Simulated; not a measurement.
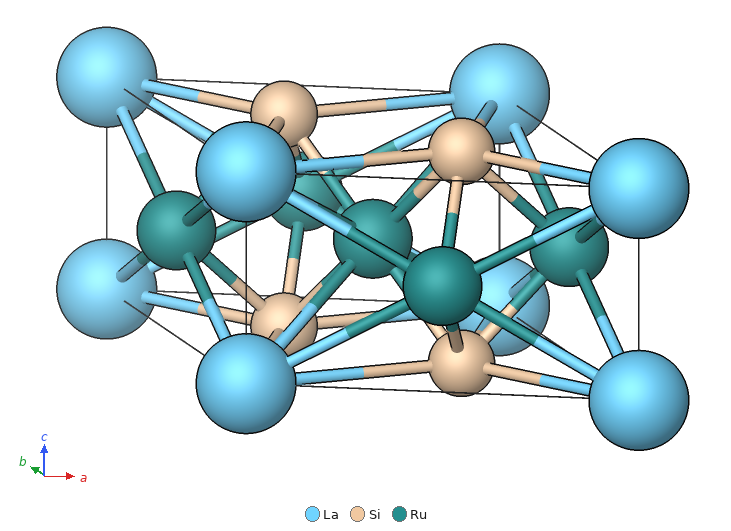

View slightly off an axis, drawn as a ball-and-stick model. Atoms at the boundary of the conventional unit cell (the box) are drawn once for each face, edge or corner they touch. Cell: a = 5.963 Å, b = 5.963 Å, c = 3.280 Å, α = 90.00°, β = 90.00°, γ = 120.00°.

Formula: LaSi₂Ru₃. Its lattice is primitive hexagonal, its space group P6/mmm (No. 191). In terms of structure types, this is CeCo₃B₂ type. The cell holds 6 atoms (1 La, 2 Si, 3 Ru), Z = 1. The coordination shell of Si holds six Ru and three La (about 2.4 Å to Ru, 3.4 Å to La). Some metal-metal contacts may not be counted. The bonds build a three-dimensional framework.

Origin of the cell: a structure as deposited in the Crystallography Open Database. It was relaxed at fixed volume with DFT r2SCAN, scalar-relativistic, plane waves, PAW.

Run time: the r2SCAN fixed-volume relaxation behind this (12 atoms in its input) took 2.2 min (wall time) on 4 threads of Intel Xeon 6975P-C (Granite Rapids), with a peak memory of 1.5 GiB. The host was shared, so the time is rough. The program was a development build.
